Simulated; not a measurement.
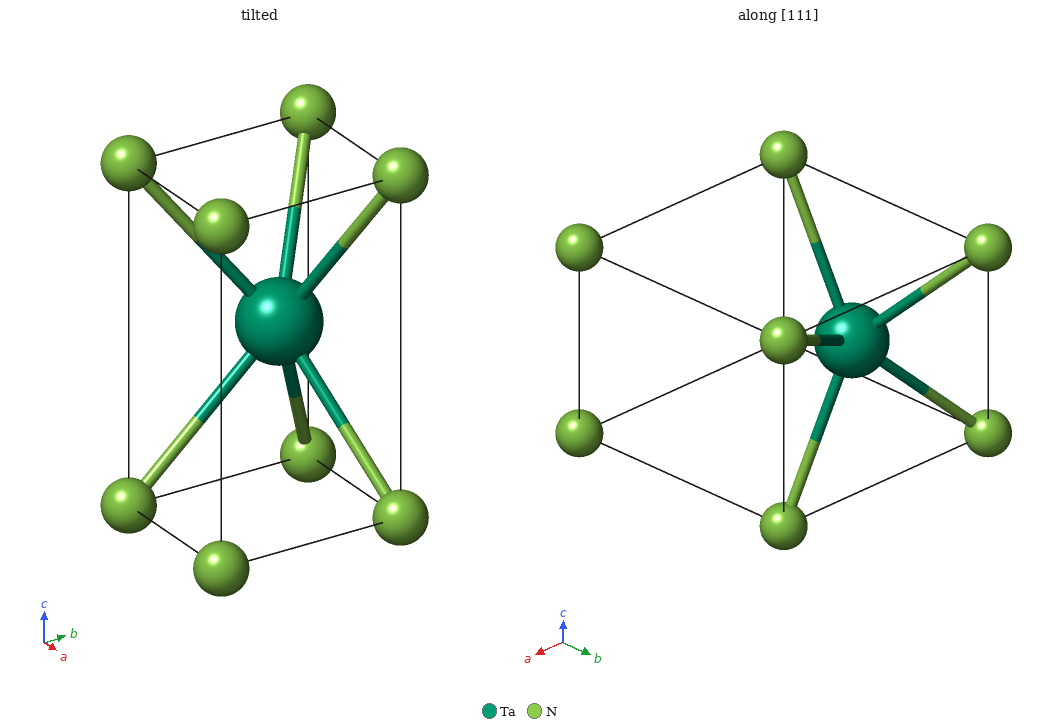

The crystal in a ball-and-stick representation, seen slightly off an axis and along [111]. The lines enclose the conventional unit cell; boundary atoms appear with their images. Cell: a = 2.692 Å, b = 2.692 Å, c = 3.434 Å, α = 90.00°, β = 90.00°, γ = 120.00°.

Give a description of the structure.

It has the composition TaN. Space group P-6m2 (No. 187), lattice primitive hexagonal. The structure type is tungsten carbide (WC) type. With Z = 1, the cell contains 1 Ta, 1 N. Around each Ta lie six Ta and six N in a distorted anticuboctahedral arrangement (about 2.7 Å to Ta, 2.3 Å to N). Each N has six Ta in a distorted trigonal prismatic arrangement at about 2.3 Å. Not all metal-metal contacts are counted. The bonds build a three-dimensional framework.

Its origin is a structure as deposited in the Crystallography Open Database. The cell was then strained or its atoms displaced on purpose. It went into a calculation with the program.

Run time: the PBEsol single point behind this (2 atoms in its input) took 10 s (wall time) on one thread of Arm Neoverse V2, with a peak memory of 0.47 GiB. The host was shared, so the time is rough. The program was a development build.
